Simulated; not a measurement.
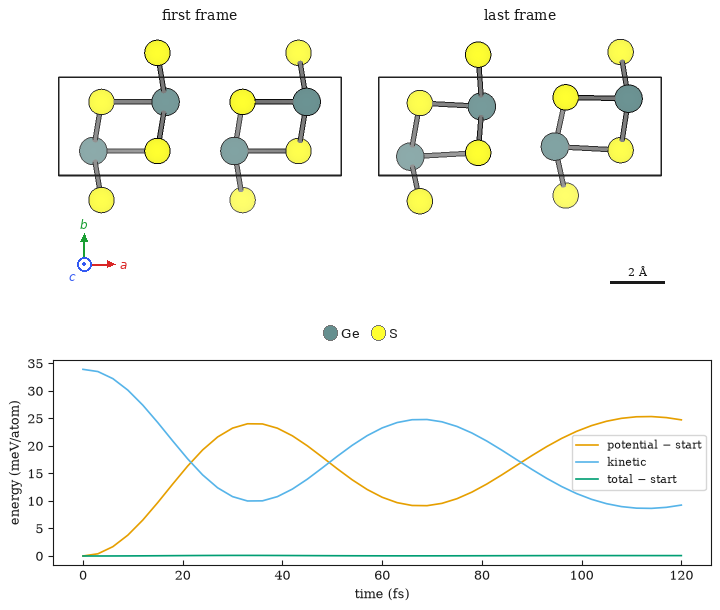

First-principles dynamics of an 8-atom cell of GeS (set up in Pnma), 120 fs long. The picture is a ball-and-stick view of the simulation cell, seen along the c axis. Bonds to atoms that aren't drawn are left out.

Method: DFT, PAW plane waves, PBEsol. Run with plane-wave cutoff 420 eV; k-point mesh 2 × 4 × 4; Gaussian smearing 0.1 eV; constant energy (NVE); velocities drawn for 300 K; time step 3 fs.

The input:
```yaml
crystal:
  lattice:
    - [10.54620844, 0.0, 0.0]
    - [0.0, 3.6675019, 0.0]
    - [0.0, 0.0, 4.32827676]
  atoms:
    - { symbol: Ge, position: [0.622, 0.25, 0.373] }
    - { symbol: Ge, position: [0.878, 0.75, 0.873] }
    - { symbol: Ge, position: [0.122, 0.25, 0.127] }
    - { symbol: Ge, position: [0.378, 0.75, 0.627] }
    - { symbol: S, position: [0.8491, 0.25, 0.5011] }
    - { symbol: S, position: [0.6509, 0.75, 0.0011] }
    - { symbol: S, position: [0.3491, 0.25, 0.9989] }
    - { symbol: S, position: [0.1509, 0.75, 0.4989] }
kpoints:
  mp_grid: { grid: [2, 4, 4] }
magnetization:
  spin_polarized: false
scf:
  occupations: { method: gaussian, width: 0.1 }
hamiltonian:
  pseudopotentials: { kind: paw }
  xc: pbesol
basis:
  ecutwfc: 420
md:
  timestep: 3.0
  n_steps: 40
  ensemble: nve
  temperature: 300.0
  initial_velocities: maxwell_boltzmann
  seed: 64052
```

Run as
```bash
dft run input.yaml --threads 2 --pin off --max-ram 2560MiB --backend cpu --events-out ev --progress --plain --runs-dir out
```

Question: Check the integration.

Answer: The total energy stays between 0 and 0.11 meV per atom of its start. A straight-line fit has a slope that amounts to +0.026 meV per atom over 120 fs (0.1 % of the mean kinetic energy), and the ripple about it is 0.4 % of the kinetic energy's fluctuation. With a drift under 2 % and a ripple under 7 %, the integration is accurate. The mean temperature in the second half is 144 K (standard deviation 56 K). The potential energy still changes at the end, so equilibrium isn't shown. The potential energy in the second half lies on average 17.6 meV per atom above the first frame.

The run took 4 min on 2 threads of AMD EPYC 7R43 64-Core Processor (Zen 3), with other jobs on the host, peak memory 0.54 GiB.
